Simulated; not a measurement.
Single-point calculation of AlGaN2 (part 1 of 2)

- system: AlGaN2 (P-4m2, 32 atoms in the cell)
- method: DFT PBE, scalar-relativistic, plane waves, PAW, no spin polarisation

The structure derives from a Materials Project entry. It belongs to a series of runs on one base structure; here: the perfect crystal in a cell of 32 atoms.

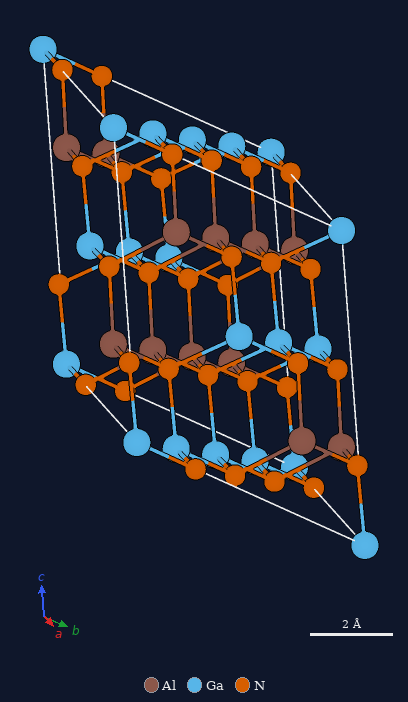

*The structure (ball-and-stick view of the cell of the calculation, seen slightly off an axis).*

Summary:

```json
{"quantity": "outcome", "value": "converged"}
{"quantity": "space group (tolerance 0.01 Å)", "value": "P-4m2 (115)"}
{"quantity": "electrons treated", "value": "208"}
{"quantity": "free energy", "value": "−40736.8852 eV"}
{"quantity": "Fermi energy", "value": "9.537 eV"}
{"quantity": "gap on the k-point mesh", "value": "3.11 eV"}
{"quantity": "pressure", "value": "0.01 GPa"}
{"quantity": "largest force (length of the vector)", "value": "under 0.001 eV/Å"}
{"quantity": "hardware", "value": "4 threads of Arm Neoverse V1, 24 GiB of memory available, shared host"}
{"quantity": "wall time", "value": "24 s (CPU time 93 s)"}
{"quantity": "peak memory", "value": "1.3 GiB"}
```

The input:
```yaml
crystal:
  lattice:
    - [-6.3365469572, 0.0, -4.4631407452]
    - [6.3365469572, 0.0, -4.4631407452]
    - [0.0, -6.3365469572, 4.4631407452]
  atoms:
    - { symbol: Al, position: [1.0, 0.75, 0.25] }
    - { symbol: Al, position: [0.25, 0.0, 0.75] }
    - { symbol: Al, position: [0.25, 0.5, 0.25] }
    - { symbol: Al, position: [0.75, 0.0, 0.25] }
    - { symbol: Al, position: [1.0, 0.25, 0.75] }
    - { symbol: Al, position: [0.5, 0.75, 0.75] }
    - { symbol: Al, position: [0.5, 0.25, 0.25] }
    - { symbol: Al, position: [0.75, 0.5, 0.75] }
    - { symbol: Ga, position: [0.75, 0.75, 0.5] }
    - { symbol: Ga, position: [0.0, 0.0, 0.0] }
    - { symbol: Ga, position: [0.0, 0.5, 0.5] }
    - { symbol: Ga, position: [0.5, 0.0, 0.5] }
    - { symbol: Ga, position: [0.75, 0.25, 0.0] }
    - { symbol: Ga, position: [0.25, 0.75, 0.0] }
    - { symbol: Ga, position: [0.25, 0.25, 0.5] }
    - { symbol: Ga, position: [0.5, 0.5, 0.0] }
    - { symbol: "N", position: [0.0058625417, 0.7558625417, 0.5] }
    - { symbol: "N", position: [0.2558625417, 0.0058625417, 0.0] }
    - { symbol: "N", position: [0.2558625417, 0.5058625417, 0.5] }
    - { symbol: "N", position: [0.7558625417, 0.0058625417, 0.5] }
    - { symbol: "N", position: [0.0058625417, 0.2558625417, 0.0] }
    - { symbol: "N", position: [0.5058625417, 0.7558625417, 0.0] }
    - { symbol: "N", position: [0.5058625417, 0.2558625417, 0.5] }
    - { symbol: "N", position: [0.7558625417, 0.5058625417, 0.0] }
    - { symbol: "N", position: [0.9941374583, 0.9941374583, 0.25] }
    - { symbol: "N", position: [0.2441374583, 0.2441374583, 0.75] }
    - { symbol: "N", position: [0.2441374583, 0.7441374583, 0.25] }
    - { symbol: "N", position: [0.7441374583, 0.2441374583, 0.25] }
    - { symbol: "N", position: [0.9941374583, 0.4941374583, 0.75] }
    - { symbol: "N", position: [0.4941374583, 0.9941374583, 0.75] }
    - { symbol: "N", position: [0.4941374583, 0.4941374583, 0.25] }
    - { symbol: "N", position: [0.7441374583, 0.7441374583, 0.75] }
basis:
  ecutwfc: 420
  xc_grid: 2
kpoints:
  mp_grid: { grid: [4, 4, 4], shift: [0.5, 0.5, 0.5] }
hamiltonian:
  xc: pbe
scf:
  occupations: { method: gaussian, width: 0.01 }
output:
  forces: true
  stress: true
  eigenvalues: true
  write_density: true
  write_potential: true
  elf: true
  volumetric_format: npy
```

Launch command:
```bash
dft run input.yaml --threads 4 --pin off --max-ram 8192MiB --backend cpu --events-out ev --progress --plain --runs-dir out
```

Output:
```
Engine: dft, aarch64-unknown-linux-gnu
Pseudopotentials: kind: paw
Pseudopotential: Al, paw, valence charge 3, recommended cutoff 420 eV (normal), Al.paw
Pseudopotential: Ga, paw, valence charge 13, recommended cutoff 420 eV (normal), Ga.paw
Pseudopotential: N, paw, valence charge 5, recommended cutoff 420 eV (normal), N.paw
Functional definition: PBE
  parameter kappa = 0.804
  parameter beta = 0.06672455060314922
  exchange = pbe_x(kappa = kappa, mu = beta*pi^2/3)
  correlation = pbe_c(beta = beta)
Crystal: 32 atoms, lattice volume = 358.407 Å³
Basis set: ecut = 420 eV, 6979 PW (Γ), exchange–correlation on 108×108×108 points (8 copies of the dense FFT grid, shifted against one another)
Bands: 136, of which v1, the nominal top of the filled ones, is band 104 counted from 1 (103 counted from 0)
Symmetry: 64 space group operations
Space group: P-4m2 (ITA 115), of the structure as read, at distance tolerance 7.1e-5 Å
k-points: 11 of 64 (time reversal used)
Non-local potential: Al, projectors of the file, l = 0: 2, l = 1: 2, l = 2: 1
Non-local potential: Ga, projectors of the file, l = 0: 2, l = 1: 2, l = 2: 3, l = 3: 1
Non-local potential: N, projectors of the file, l = 0: 2, l = 1: 2, l = 2: 1
PAW form: soft (Blöchl's): semilocal exchange-correlation on the pseudo side does not see the compensation charge
PAW one-centre angular grid: Al, 110 points (default); XC on 64 Gauss nodes
PAW one-centre angular grid: Ga, 590 points (default); XC on 64 Gauss nodes
PAW one-centre angular grid: N, 110 points (default); XC on 64 Gauss nodes
Initial density: superposition of atomic densities (neutral atoms: chi_scale 0, normalization atom), corrected by the library's trained network
Initial wavefunctions: pseudopotential atomic-orbital guess
Functional: x = pbe(κ = 0.804, μ = 0.2195149727645171), c = pbe(β = 0.06672455060314922)
SCF iter   1: F=—  HF=-40736.883742 eV  |F-HF|=—  |Δ(HF+E_count)|=         —  Δρ=9.68e-4  dr2=2.71e-3  ethr=1.77e-3  ⟨swp⟩=6.1  Hψ=6092  notcnv=0  defer=63
preconditioner: auto → Resta (q_TF=auto, 2.492 Å⁻¹)  ε∞=4.3  [insulator: Δε(μ)=3.108 eV  Ē_g=15.466 eV  σ=0.010 eV  W_gap=1.00  n_scr=86 (ndim 8)  ℏωp=28.3 eV  f_vac=0.000  D(μ)=0.00/eV (n_scr^D=0)  ε∞_Penn≈4.3]
SCF iter   2: F=—  HF=-40736.884776 eV  |F-HF|=—  |Δ(HF+E_count)|=   1.03e-3  Δρ=5.55e-4  dr2=7.66e-4  ethr=1.30e-6  ⟨swp⟩=2.0  Hψ=2926  notcnv=0  defer=270
SCF iter   3: F=—  HF=-40736.885415 eV  |F-HF|=—  |Δ(HF+E_count)|=   6.39e-4  Δρ=1.91e-4  dr2=8.99e-5  ethr=3.68e-7  ⟨swp⟩=2.0  Hψ=2383  notcnv=0  defer=270
SCF iter   4: F=—  HF=-40736.885194 eV  |F-HF|=—  |Δ(HF+E_count)|=   2.21e-4  Δρ=6.93e-5  dr2=1.12e-5  ethr=4.32e-8  ⟨swp⟩=2.0  Hψ=2330  notcnv=0  defer=270
SCF iter   5: F=—  HF=-40736.885200 eV  |F-HF|=—  |Δ(HF+E_count)|=   6.24e-6  Δρ=3.98e-5  dr2=4.63e-6  ethr=5.36e-9  ⟨swp⟩=2.0  Hψ=2343  notcnv=0  defer=270
SCF iter   6: F=—  HF=-40736.885199 eV  |F-HF|=—  |Δ(HF+E_count)|=   1.12e-6  Δρ=8.71e-6  dr2=1.97e-7  ethr=2.23e-9  ⟨swp⟩=2.0  Hψ=2324  notcnv=0  defer=270
SCF iter   7: F=-40736.885199 eV  HF=-40736.885199 eV  |F-HF|=7.64e-9  |Δ(HF+E_count)|=   7.86e-8  Δρ=3.36e-6  dr2=2.77e-8  ethr=4.81e-11  ⟨swp⟩=17.5  Hψ=10221  notcnv=0
SCF 1 converged in 7 iterations: F = -40736.885199 eV  dr2 = 2.77e-8
  greatest PAW one-centre occupation: 0.995 electrons in one spin orbital (limit 2), on the Ga atom at site 15 (counted from 0), in its partial waves of l = 2
```

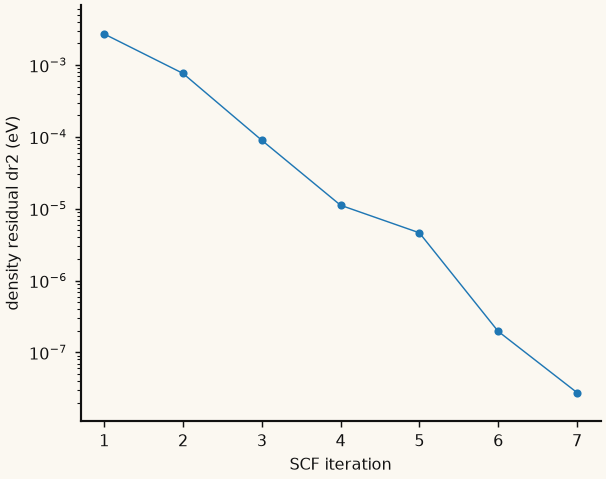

*Convergence of the self-consistent field: density residual dr2 against the SCF iteration.*

The residual falls at every step.

```
SCF converged after 7 iterations
Free energy (F): -40736.885199 eV
Harris-Foulkes:  -40736.885199 eV  (|F-HF|=7.64e-9)
Internal energy: -40736.885199 eV  (E = F + TS)
E sigma→0 (E₀):  -40736.885199 eV
Fermi energy:    9.537030 eV
--- Per-component energies (eV) ---
  E_band       = -48.089190
  E_kinetic    = 3235.609866
  E_local      = -19890.964174  (includes V_loc(G=0)·N_el)
  E_nonlocal   = 4236.445308
  E_hartree    = 8992.545346
  E_xc         = -1839.591920
  E_vxc        = -1929.619282  (∫ρ·V_xc dr)
  E_paw        = -21722.972362  (= ΣΔE_a)
  E_vpaw       = -3684.665313  (= ΣTr[D̂ρ^β])
  E_aug_tail   = 0.001229  (compensation charges beyond the density's cutoff)
  E_ewald      = -13747.958494
  E_smearing   = -0.000000  (= −TS)
  E_closure    = -0.000000  (closes the sum)
  Σ components = -40736.885199   (vs F -40736.885199, Δ=0.00e0)
--- Forces (eV/Å), atoms counted from 1 ---
  atom   1  Al    -0.00000000     0.00000000     0.00000000
  atom   2  Al    -0.00000000    -0.00000000    -0.00000000
  atom   3  Al    -0.00000000    -0.00000000     0.00000000
  atom   4  Al    -0.00000000    -0.00000000    -0.00000000
  atom   5  Al    -0.00000000     0.00000000     0.00000000
  atom   6  Al    -0.00000000    -0.00000000    -0.00000000
  atom   7  Al    -0.00000000     0.00000000    -0.00000000
  atom   8  Al    -0.00000000    -0.00000000     0.00000000
  atom   9  Ga     0.00000000    -0.00000000    -0.00000000
  atom  10  Ga    -0.00000000     0.00000000    -0.00000000
  atom  11  Ga     0.00000000    -0.00000000    -0.00000000
  atom  12  Ga    -0.00000000    -0.00000000     0.00000000
  atom  13  Ga    -0.00000000     0.00000000     0.00000000
  atom  14  Ga     0.00000000    -0.00000000    -0.00000000
  atom  15  Ga     0.00000000    -0.00000000    -0.00000000
  atom  16  Ga    -0.00000000    -0.00000000    -0.00000000
  atom  17  N      0.00000000     0.00000000    -0.00005725
  atom  18  N      0.00000000     0.00000000    -0.00005725
  atom  19  N      0.00000000     0.00000000    -0.00005725
  atom  20  N      0.00000000    -0.00000000    -0.00005725
  atom  21  N      0.00000000     0.00000000    -0.00005725
  atom  22  N      0.00000000     0.00000000    -0.00005725
  atom  23  N      0.00000000     0.00000000    -0.00005725
  atom  24  N      0.00000000    -0.00000000    -0.00005725
  atom  25  N     -0.00000000    -0.00000000     0.00005725
  atom  26  N     -0.00000000     0.00000000     0.00005725
  atom  27  N     -0.00000000    -0.00000000     0.00005725
  atom  28  N      0.00000000    -0.00000000     0.00005725
  atom  29  N     -0.00000000    -0.00000000     0.00005725
  atom  30  N      0.00000000     0.00000000     0.00005725
  atom  31  N     -0.00000000    -0.00000000     0.00005725
  atom  32  N      0.00000000    -0.00000000     0.00005725
  max |Σ_I F_I| component: 6.59e-18 eV/Å
--- Stress (GPa, compression-positive) ---
        0.007337       0.000000      -0.000000
       -0.000000       0.007337       0.000000
        0.000000       0.000000       0.008011
  P = ⅓ Tr σ = 0.0076 GPa (0.076 kbar)
--- Band table (eV; the first three rows and the last of 11) ---
```
